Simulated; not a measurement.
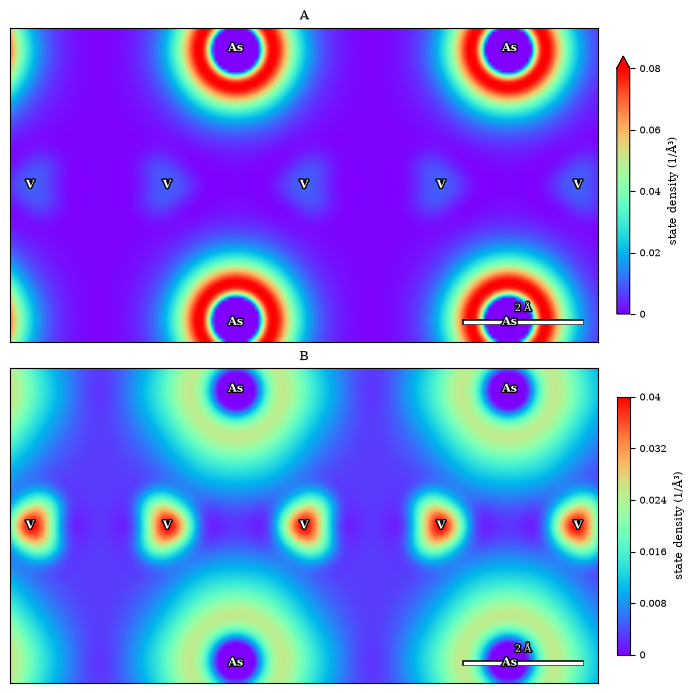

V₃As: densities of the states in two energy windows, on the (010) plane of the conventional cell.

Space group Pm-3n; the calculation finds a residual pressure of about −5 GPa at this fixed cell; computed without spin polarisation. The cell comes from a database of computed structures, not from a measurement.

Level of theory: DFT PBEsol, scalar-relativistic, plane waves, PAW.

Core electrons are frozen (PAW), so the fields are smoothed inside the atomic spheres.

```cif
data_structure
_symmetry_space_group_name_H-M 'P 1'
_symmetry_Int_Tables_number 1
_cell_length_a 4.7109
_cell_length_b 4.7109
_cell_length_c 4.7109
_cell_angle_alpha 90.000
_cell_angle_beta 90.000
_cell_angle_gamma 90.000
_cell_volume 104.54
loop_
_atom_site_label
_atom_site_type_symbol
_atom_site_fract_x
_atom_site_fract_y
_atom_site_fract_z
_atom_site_occupancy
V1 V 0.50000 0.25000 0.00000 1
V2 V 0.50000 0.75000 0.00000 1
V3 V 0.25000 0.00000 0.50000 1
V4 V 0.75000 0.00000 0.50000 1
V5 V 0.00000 0.50000 0.25000 1
V6 V 0.00000 0.50000 0.75000 1
As1 As 0.50000 0.50000 0.50000 1
As2 As 0.00000 0.00000 0.00000 1
```

### The windows, about the Fermi level, are −13.0 to −11.6 eV and −6.5 to −3.4 eV. Which panel shows which?

Panel A: −13.0 to −11.6 eV, a separate group of bands, mainly As 4s (70 %), V 4s (20 %) and V 3d (10 %).
Panel B: −6.5 to −3.4 eV, a separate group of bands, mainly As 4p (55 %), V 3d (30 %) and V 4s (10 %).
The characters are Löwdin shares on a minimal set of atomic orbitals.

The run took 20 s on 2 threads of Arm Neoverse N1, with other jobs on the host, peak memory 0.5 GiB.
